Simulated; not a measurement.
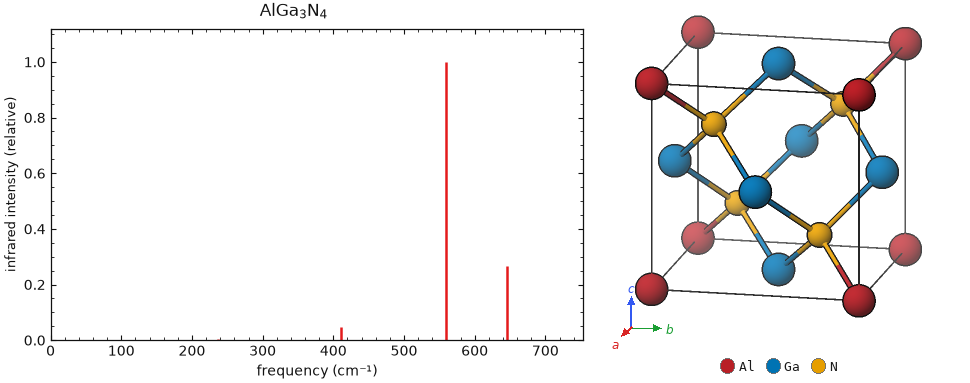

Figure. Infrared spectrum of the zone-centre phonons for AlGa₃N₄, space group P-43m (No. 215). The spectrum is scaled to its strongest line. These are zero-field (TO) frequencies; inactive modes don't show. The conventional cell is drawn beside the plot.

The strongest infrared line is at 559.2 cm⁻¹, followed by 646.1 (27 % of it).

Computed with an electronic-structure code: infrared-active and silent optical phonons at the zone centre of an insulator with atoms at rest in the given cell, intensity summed over the level, zero macroscopic field, imaginary frequencies are negative; PAW. Level: LDA, no spin polarisation.

- wave cutoff: 420 eV
- k mesh: 6×6×6
- occupations: fixed
- volume relative to the relaxed cell: 1.02

Starting cell:
```
Al Ga N
1.0
     4.45629    0.00000    0.00000
     0.00000    4.45629    0.00000
     0.00000    0.00000    4.45629
Al Ga N
1 3 4
Direct
  0.00000 0.00000 0.00000
  0.50000 0.50000 0.00000
  0.50000 0.00000 0.50000
  0.00000 0.50000 0.50000
  0.75480 0.75480 0.24520
  0.75480 0.24520 0.75480
  0.24520 0.75480 0.75480
  0.24520 0.24520 0.24520
```

Limits of the calculation: response not fully shown to be converged on the k mesh.

Timing: the LDA phonon run behind this took 2.7 min (wall time) on 2 threads of Arm Neoverse V2, with a peak memory of 1.8 GiB. Launch command: `dft run input.yaml --threads 2 --pin off --max-ram 6144MiB --backend cpu --events-out ev --progress --plain --runs-dir out`. The host was shared, so the time is rough. The program was a development build.
